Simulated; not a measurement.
Input

```
crystal:
  lattice:
    - [0.0, 0.0, -6.3938254255]
    - [-3.881097461, -6.7222579915, 0.0]
    - [-3.881097461, 6.7222579915, 0.0]
  atoms:
    - { symbol: Ga, position: [0.5027070416, 0.1678024336, 0.3339012168] }
    - { symbol: Ga, position: [0.5027070416, 0.6660987832, 0.8321975664] }
    - { symbol: Ga, position: [0.5027070416, 0.6660987832, 0.3339012168] }
    - { symbol: Ga, position: [-0.00271724, 0.3328557326, 0.1657114652] }
    - { symbol: Ga, position: [-0.00271724, 0.3328557326, 0.6671442674] }
    - { symbol: Ga, position: [0.0027715899, 0.8333333333, 0.1666666667] }
    - { symbol: Ga, position: [-0.00271724, 0.8342885348, 0.6671442674] }
    - { symbol: P, position: [0.1282573191, 0.1666666667, 0.8333333333], spin: 0.5 }
    - { symbol: P, position: [0.1263882741, 0.1669283745, 0.3334641873] }
    - { symbol: P, position: [0.1263882741, 0.6665358127, 0.8330716255] }
    - { symbol: P, position: [0.1263882741, 0.6665358127, 0.3334641873] }
    - { symbol: P, position: [0.6236671152, 0.3300615966, 0.1601231933], spin: 0.5 }
    - { symbol: P, position: [0.6236671152, 0.3300615966, 0.6699384034], spin: 0.5 }
    - { symbol: P, position: [0.6267858581, 0.8333333333, 0.1666666667] }
    - { symbol: P, position: [0.6236671152, 0.8398768067, 0.6699384034], spin: 0.5 }
  host:
    lattice:
      - [3.881097461, 0.0, 0.0]
      - [-1.9405487305, 3.3611289958, 0.0]
      - [0.0, 0.0, 6.3938254255]
    atoms:
      - { symbol: Ga, position: [0.6666666667, 0.3333333333, 0.4999503398] }
      - { symbol: Ga, position: [0.3333333333, 0.6666666667, -4.96602e-05] }
      - { symbol: P, position: [0.6666666667, 0.3333333333, 0.8740496602] }
      - { symbol: P, position: [0.3333333333, 0.6666666667, 0.3740496602] }
total_charge: -1
basis:
  ecutwfc: 420
  xc_grid: 2
kpoints:
  mp_grid: { grid: [3, 3, 3], shift: [0.0, 0.0, 0.0] }
hamiltonian:
  xc: pbe
scf:
  occupations: { method: gaussian, width: 0.01 }
output:
  forces: true
  stress: false
  eigenvalues: true
  populations: true
  charged_corrections:
    defect_position: [0.50004966, 0.16666667, 0.83333333]
    epsilon: [[12.1749, 0.0, 0.0], [0.0, 12.1749, 0.0], [0.0, 0.0, 12.9625]]
  write_density: true
  write_potential: true
  elf: true
  volumetric_format: npy
magnetization:
  spin_polarized: true
relax:
  adjacent_minimum: "off"
  f_tol: 0.025
  max_steps: 45
```

Command:

```sh
dft run input.yaml --threads 4 --pin off --max-ram 10240MiB --backend cpu --events-out ev --progress --plain --runs-dir out
```

The fields are those of the run's last geometry, not of the input's.

Spin-polarised.

The calculation used an electronic-structure code, DFT PBE, scalar-relativistic, plane waves, PAW.

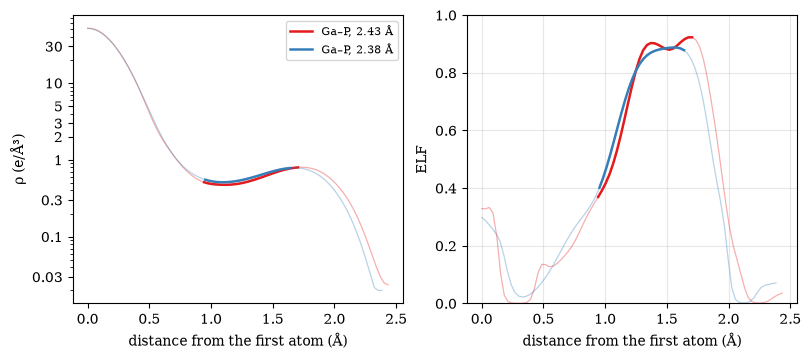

Ga7P8 (cell charge −1, with a compensating background) (cell with a defect). Valence charge density (pseudo) and ELF along straight lines between neighbouring atoms. Thin, pale parts lie inside the atomic spheres.

Core electrons are frozen (PAW), and the valence fields are smoothed inside the atomic spheres.

Compare the contacts.

Ga–P (2.43 Å): ρ at the midpoint is about 0.49 e/Å³; the ELF peaks at about 0.90 in the valence shell of P, 0.7 Å from its nucleus, and is about 0.75 at the midpoint.
Ga–P (2.38 Å): the density is about 0.53 e/Å³ at the midpoint; the ELF peaks at about 0.90 in the valence shell of P, 0.8 Å from its nucleus, and is about 0.75 at the midpoint.

The PBE relaxation behind this (15 atoms in its input) took 2.5 min of wall time on 4 threads of Intel Xeon at 2.5 GHz (Skylake/Cascade Lake), with a peak memory of 1.1 GiB. The machine was shared, so the time is rough. The program was a development build.
